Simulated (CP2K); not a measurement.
# A series of single points on Pb

System: Pb (1 atom in the cell).
Method: Kohn-Sham DFT of a periodic cell, r2SCAN, GTH-SCAN with UZH-TZVP basis, no spin polarisation (CP2K 2026.2).

The 6 runs differ only in the geometry, by an even scaling of the cell at fixed fractional positions. The structure derives from a Materials Project entry.

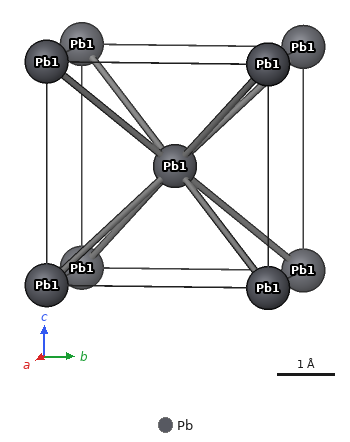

Figure 1. The structure of run 4 (ball-and-stick view of the cell 2 times as large as that of the calculation, set on its symmetry axes, seen at an oblique angle; atoms are numbered from 1 in the order of the input). An atom can appear more than once, as a periodic image.

## Input of run 4
```
&GLOBAL
  PROJECT pb_eos
  RUN_TYPE ENERGY_FORCE
  PRINT_LEVEL LOW
&END GLOBAL
&FORCE_EVAL
  METHOD QS
  STRESS_TENSOR ANALYTICAL
  &DFT
    BASIS_SET_FILE_NAME BASIS_MOLOPT_UZH
    POTENTIAL_FILE_NAME POTENTIAL_UZH
    WFN_RESTART_FILE_NAME previous-RESTART.kp
    &MGRID
      CUTOFF 675
      REL_CUTOFF 60
      NGRIDS 5
    &END MGRID
    &QS
      METHOD GPW
      EPS_DEFAULT 1.0E-10
    &END QS
    &KPOINTS
      SCHEME MONKHORST-PACK 9 9 9
      GAMMA_CENTERED T
      SYMMETRY T
      SYMMETRY_BACKEND SPGLIB
    &END KPOINTS
    &SCF
      SCF_GUESS RESTART
      EPS_SCF 1.0E-6
      MAX_SCF 100
      ADDED_MOS 8
      CHOLESKY OFF
      EPS_EIGVAL 1.0E-7
      &DIAGONALIZATION ON
        ALGORITHM STANDARD
      &END DIAGONALIZATION
      &MIXING ON
        METHOD BROYDEN_MIXING
        ALPHA 0.4
        BETA 1.5
        NBUFFER 8
      &END MIXING
      &SMEAR ON
        METHOD FERMI_DIRAC
        ELECTRONIC_TEMPERATURE [K] 1160.452
      &END SMEAR
    &END SCF
    &XC
      &XC_FUNCTIONAL
        &MGGA_X_R2SCAN
        &END MGGA_X_R2SCAN
        &MGGA_C_R2SCAN
        &END MGGA_C_R2SCAN
      &END XC_FUNCTIONAL
    &END XC
    &PRINT
      &KPOINTS ON
      &END KPOINTS
      &MULLIKEN ON
      &END MULLIKEN
      &MO ON
        ENERGIES T
        OCCUPATION_NUMBERS T
        &EACH
          QS_SCF 0
        &END EACH
        ADD_LAST NUMERIC
      &END MO
    &END PRINT
  &END DFT
  &SUBSYS
    &CELL
      A 3.4515793676 0.0000000000 0.0000000000
      B -1.1505264558 3.2541802355 0.0000000000
      C -1.1505264558 -1.6270901178 2.8182027525
      PERIODIC XYZ
    &END CELL
    &COORD
      Pb  0.0000000000 0.0000000000 0.0000000000
    &END COORD
    &KIND Pb
      BASIS_SET TZVP-MOLOPT-SCAN-GTH-q4
      POTENTIAL GTH-SCAN-q4
    &END KIND
    &PRINT
      &ATOMIC_COORDINATES ON
      &END ATOMIC_COORDINATES
      &CELL ON
      &END CELL
    &END PRINT
  &END SUBSYS
  &PRINT
    &FORCES ON
    &END FORCES
    &STRESS_TENSOR ON
    &END STRESS_TENSOR
  &END PRINT
&END FORCE_EVAL
```

Command:
```bash
OMP_NUM_THREADS=1 cp2k.psmp -i pb_eos.inp -o pb_eos.out
```

Lattice vectors (Å) and fractional positions of run 4:
```
   3.451579    0.000000    0.000000
  -1.150526    3.254180    0.000000
  -1.150526   -1.627090    2.818203
Pb  0.000000  0.000000  0.000000
```

Run 2 differs from it as follows:
```diff
-      A 3.4515793676 0.0000000000 0.0000000000
-      B -1.1505264558 3.2541802355 0.0000000000
-      C -1.1505264558 -1.6270901178 2.8182027525
+      A 3.3825291765 0.0000000000 0.0000000000
+      B -1.1275097255 3.1890790910 0.0000000000
+      C -1.1275097255 -1.5945395455 2.7618235075
```

## Results, with one run withheld

```tsv
run	volume per atom (Å³)	free energy per atom, from the lowest run given (meV)	pressure (GPa)
1	29.172	0.74	1.09
2	29.792	?	?
3	30.413	0.00	−0.82
4	31.654	12.37	−2.31
5	32.275	22.52	−2.92
6	32.896	34.90	−3.46
```

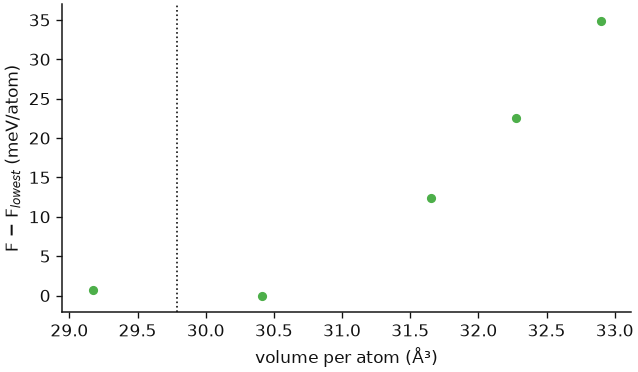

Figure 2. Free energy per atom of the runs given; the dotted line marks run 2.

Estimate the energy of run 2 from the others.

A cubic polynomial in V^(−2/3) (the Birch–Murnaghan form), fitted to the 5 runs given, misses them by under 0.01 meV per atom. With x = V^(−2/3) − 0.10083 Å⁻², it reads F = 6.9038 − 5353.2 x + 8.3795e+05 x² + 4.8114e+06 x³ (meV per atom). At run 2 it gives −1.48 meV per atom, and the run itself gives −1.48. The slope of the fit gives a pressure −dF/dV of 0.08 GPa there, and the run prints 0.08 GPa. The fit has its minimum at 29.841 Å³ per atom, where V d²F/dV² gives 45.5 GPa: the bulk modulus at this level, since symmetry fixes the shape and the positions.

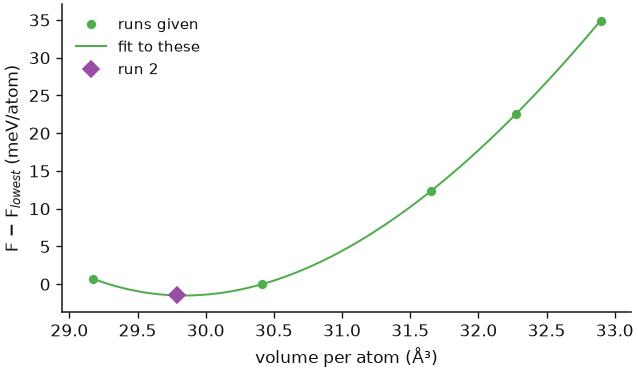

Figure 3. The fit and the withheld run.

## Some lines of the output (run 2)
```
[...]
 CELL| Volume [angstrom^3]:                                            29.792213
 CELL_REF| Volume [angstrom^3]:                                        29.792213
                        Smear method:                                FERMI_DIRAC
  Step     Update method      Time    Convergence         Total energy    Change
  Fermi energy:                                                 0.15864045509441
  Total energy:                                                -3.60965168722564
  Total energy (extrapolated to T->0):                         -3.60927739365292
 MO| E(Fermi):            0.158640 a.u.          4.316826 eV
 MO| Band gap:            0.242360 a.u.          6.594946 eV
 MO| Band gap:            0.246604 a.u.          6.710426 eV
```

Notes: Spin–orbit coupling is left out, which matters for Pb.

Cost: 6 timed runs behind this (r2SCAN single point) took 15 to 17 s of wall time each (median 16 s), on one thread of Arm Neoverse V2. The hosts were shared with other jobs, which can slow a run.
